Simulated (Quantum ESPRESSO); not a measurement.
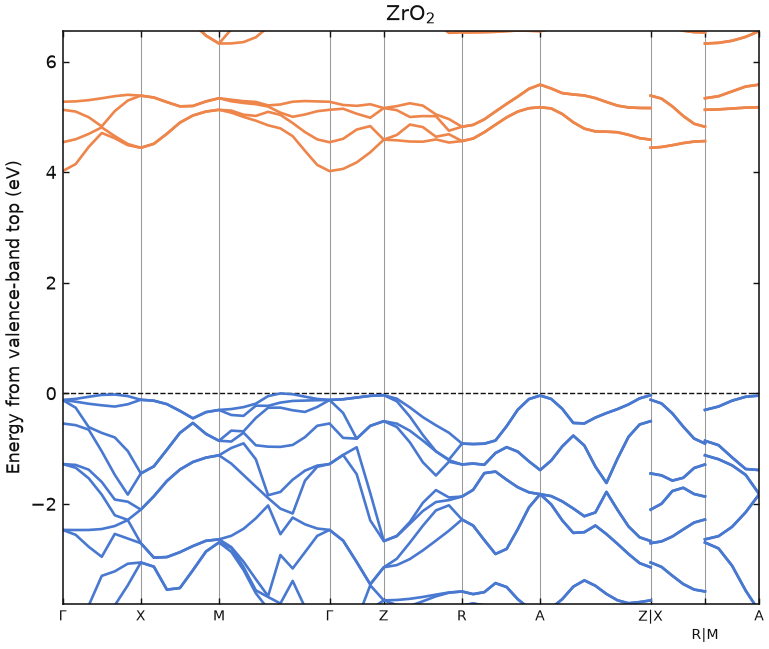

Band structure. Energies are counted from the top of the valence band.

### Which Bravais lattice do the labels of the path belong to?

A primitive tetragonal lattice: the path Γ–X–M–Γ–Z–R–A–Z|X–R|M–A runs through the special points of its Brillouin zone.

System: ZrO2, space group P4_2/nmc, 6 atoms in the cell.

```cif
data_structure
_symmetry_space_group_name_H-M 'P4_2/nmc:1'
_symmetry_Int_Tables_number 137
_cell_length_a 3.5961
_cell_length_b 3.5961
_cell_length_c 5.1770
_cell_angle_alpha 90.000
_cell_angle_beta 90.000
_cell_angle_gamma 90.000
_cell_volume 66.95
loop_
_atom_site_label
_atom_site_type_symbol
_atom_site_symmetry_multiplicity
_atom_site_Wyckoff_symbol
_atom_site_fract_x
_atom_site_fract_y
_atom_site_fract_z
_atom_site_occupancy
Zr1 Zr 2 a 0.50000 0.50000 0.50000 1
O1 O 4 d 0.50000 0.00000 0.79700 1
```

Computed with Quantum ESPRESSO: PBE, GBRV 1.5 PBE, no spin polarisation, no spin-orbit coupling, 7×7×5 k mesh, 612 eV cutoff, Fermi-Dirac smearing of 0.05 eV.

### What does the band structure say about the gap?

The material is gapped. The gap along this path is 4.02 eV and indirect, from the valence-band top between M and Γ to the conduction-band bottom at Γ; the smallest direct gap is 4.14 eV, at Γ. At Z the top valence band lies only 0.03 eV lower.

### How much do the top valence band and the lowest conduction band disperse along the path?

The top valence band spans 0.9 eV and the lowest conduction band 1.2 eV.

LDA, GGA and most meta-GGA functionals understate gaps. The cell is at 5 GPa in this functional. The usual form of ZrO2 is monoclinic.

Timing: the PBE band structure behind this (6 atoms in its input) took 56 s of wall time on 2 MPI ranks of Arm Neoverse V1. The host was shared with other jobs. Quantum ESPRESSO was version 7.5.
